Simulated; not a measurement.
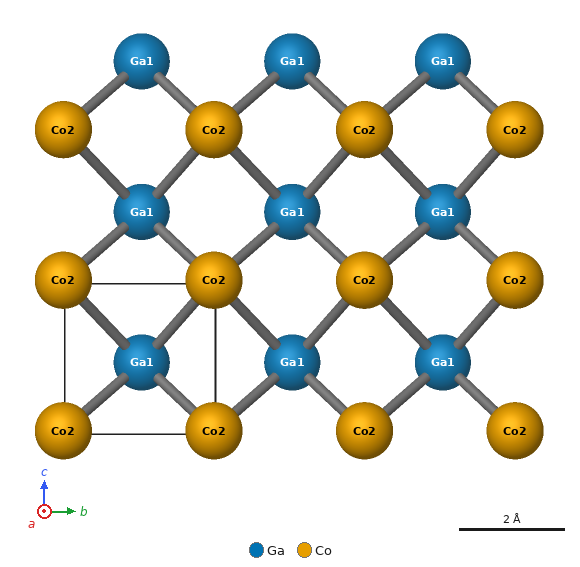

Starting structure of a crystal of GaCo (set up in P1). Style: ball-and-stick. Shown: the cell of the calculation, repeated 1 × 3 × 3 with one cell outlined, along the a axis.

Theory: DFT PBE, scalar-relativistic, plane waves, PAW.

The input:
```yaml
crystal:
  lattice:
    - [2.8817738443, 0.0, 0.0]
    - [0.0, 2.8817738443, 0.0]
    - [0.0, 0.0, 2.8817738443]
  atoms:
    - { symbol: Ga, position: [0.4936557486, 0.5100751027, 0.4768574729], spin: -0.01 }
    - { symbol: Co, position: [0.0063442514, -0.0100751027, 0.0231425271], spin: 0.18 }
basis:
  ecutwfc: 420
kpoints:
  mp_grid: { grid: [12, 12, 12] }
hamiltonian:
  xc: pbe
scf:
  occupations: { method: gaussian, width: 0.15 }
output:
  forces: true
  stress: true
  eigenvalues: true
  populations: true
magnetization:
  spin_polarized: true
relax:
  adjacent_minimum: "off"
  f_tol: 0.01
  max_steps: 80
```

Run as
```bash
dft run input.yaml --threads 2 --pin off --max-ram 5120MiB --backend cpu --events-out ev --progress --plain --runs-dir out
```

Q: Where does the relaxation end?

A: After 2 accepted moves (3 points after the start) the energy has fallen by 34.8 meV per atom. Largest force component: 0.83 eV/Å at the start, 0.0051 eV/Å at the end. 1 step only repeated the SCF at the same geometry. The largest moves, 0.074 Å, are those of Ga1 and Co2. Ga1 goes roughly along [1 −1 3]. By element the largest moves are Ga 0.074 Å, Co 0.074 Å. The cell stays as it was. Some distances before and after: Ga1–Co2 2.628 → 2.497 Å, Ga1–Co2 (another image) 2.365 → 2.495 Å, Ga1–Co2 (another image) 2.588 → 2.496 Å, Ga1–Co2 (another image) 2.409 → 2.495 Å. The space group (tolerance 0.01 Å) goes from P1 (No. 1) to Pm-3m (No. 221). The run took 3 min on 2 threads of Intel(R) Xeon(R) 6975P-C (Granite Rapids) (shared host), peak memory 1.2 GiB.

The end point in the same view:

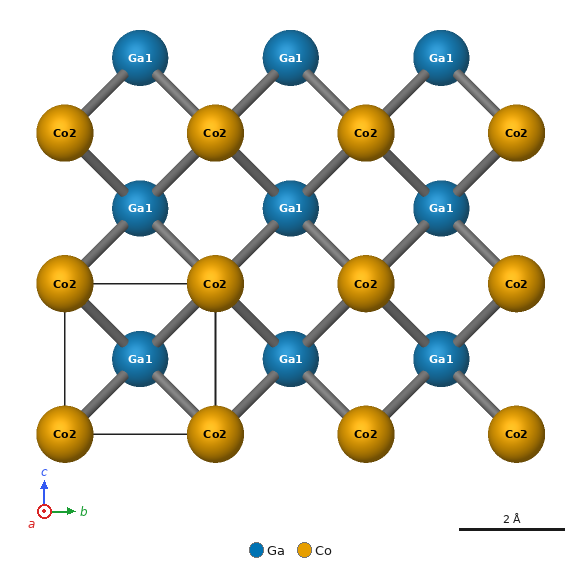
